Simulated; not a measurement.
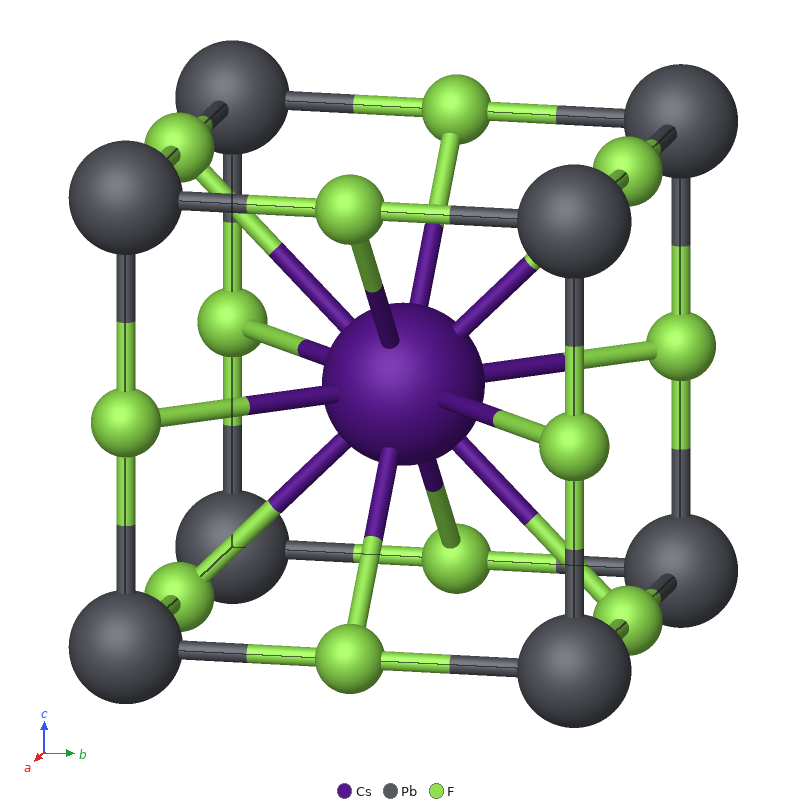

Structure drawing (ball-and-stick), viewed slightly off an axis. The conventional unit cell is outlined; an atom on or near a face, edge or corner is repeated at each equivalent position.

CsPbF3, cubic perovskite, space group Pm-3m (No. 221), a = 4.834 Å, b = 4.834 Å, c = 4.834 Å, α = 90.00°, β = 90.00°, γ = 90.00°. The structure comes from a structure listed in the Materials Project. Earlier steps of the study may have refined or changed the cell and positions. The program was used for an electronic-structure calculation on it.

This one geometry was computed with an electronic-structure code (DFT, plane waves, PAW) at six levels of theory: PBE0, HSE06, PBE with spin-orbit coupling, r2SCAN, dielectric-dependent PBE0 (fraction 1/eps_inf of PBE) and LC-wPBE. It was relaxed beforehand with r2SCAN.

### Which level gives the highest pressure at this volume, and what does that say about its equilibrium volume?

Highest: PBE with spin-orbit coupling (1.8 GPa), which points to the largest equilibrium volume. Lowest, with the smallest volume: r2SCAN (0.0 GPa). Levels within 0.5 GPa of each other can't be told apart.

### How does the band gap change with the level of theory?

PBE with spin-orbit coupling: a gap of 1.69 eV, direct; r2SCAN: a gap of 3.19 eV, direct; HSE06: a gap of 3.82 eV, direct; PBE0: a gap of 4.51 eV, direct; dielectric-dependent PBE0 (fraction 1/eps_inf of PBE): a gap of 5.11 eV, direct; LC-wPBE: a gap of 8.48 eV, direct.

### Collect the results in a table.

| level | cutoff (eV) | k-mesh of the run's cell | gap (eV) | pressure (GPa) |
| --- | --- | --- | --- | --- |
| PBE0 | 420 | 4×4×4 | 4.51 | 0.9 |
| HSE06 | 420 | 4×4×4 | 3.82 | 0.9 |
| PBE with spin-orbit coupling | 420 | 6×6×6 | 1.69 | 1.8 |
| r2SCAN | 500 | 6×6×6 | 3.19 | 0.0 |
| dielectric-dependent PBE0 (fraction 1/eps_inf of PBE) | 420 | 4×4×4 | 5.11 | 0.5 |
| LC-wPBE | 420 | 4×4×4 | 8.48 | 0.8 |

Gaps are taken on the k-mesh, the band path or extra points of each run.

Run times: 6 timed runs behind this (inputs of 5 atoms) took 3.8 to 46 s of wall time each (median 23 s), on 2 threads of AMD EPYC 7R13 (Zen 3), plus one NVIDIA H100 GPU for 5 of the runs. For example: r2SCAN single point, 3.8 s on 2 threads; LC-wPBE single point, 22 s on one NVIDIA H100 GPU, with 2 threads; HSE06 single point, 24 s on one NVIDIA H100 GPU, with 2 threads; PBE0 single point, 25 s on one NVIDIA H100 GPU, with 2 threads. The times give a sense of scale, and aren't a controlled comparison. The hosts were shared, and the program was a development build.
